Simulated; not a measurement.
The coordinates of a crystal:

```yaml
crystal:
  lattice:
    - [-1.22798, -2.12692, 0.00000]
    - [1.22798, -2.12692, 0.00000]
    - [0.00000, 0.00000, 17.04769]
  atoms:
    - { symbol: C, position: [0.66667, 0.66667, 0.75000] }
    - { symbol: C, position: [0.66667, 0.66667, 0.25000] }
    - { symbol: C, position: [0.33333, 0.33333, 0.75000] }
    - { symbol: C, position: [0.33333, 0.33333, 0.25000] }
```

Question: Work out the structure from the coordinates.

Answer: The element is carbon. The cell holds four atoms. Each C has three C in a trigonal planar arrangement at 1.42 Å. The contacts within bonding distance build C layers parallel to (001).

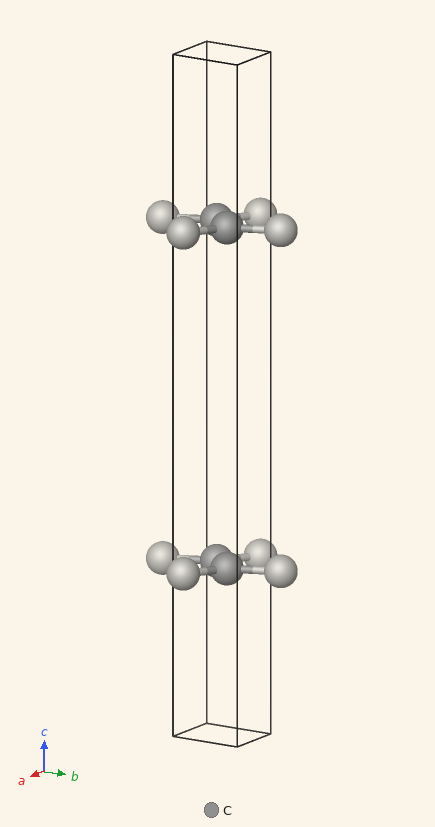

Ball-and-stick representation of a periodic structure, projected slightly off an axis. The lines enclose the simulation cell; boundary atoms appear with their images. Atoms just outside the outline that bond to atoms inside are added, in fainter colours.

Starting structure: a structure listed in the Materials Project. Earlier steps of the study, as a rule a relaxation of our own, may have changed the cell and positions, so they can lie some per cent off the listed ones. It was the input of a calculation with the program.

The r2SCAN single point behind this (4 atoms in its input) took 11 s of wall time on 2 threads of Intel Xeon Platinum 8488C (Sapphire Rapids), with a peak memory of 0.76 GiB. Command: `dft run input.yaml --threads 2 --pin off --max-ram 5120MiB --backend cpu --events-out ev --progress --plain --runs-dir out`. The host was shared, so the time is rough. The program was a development build.
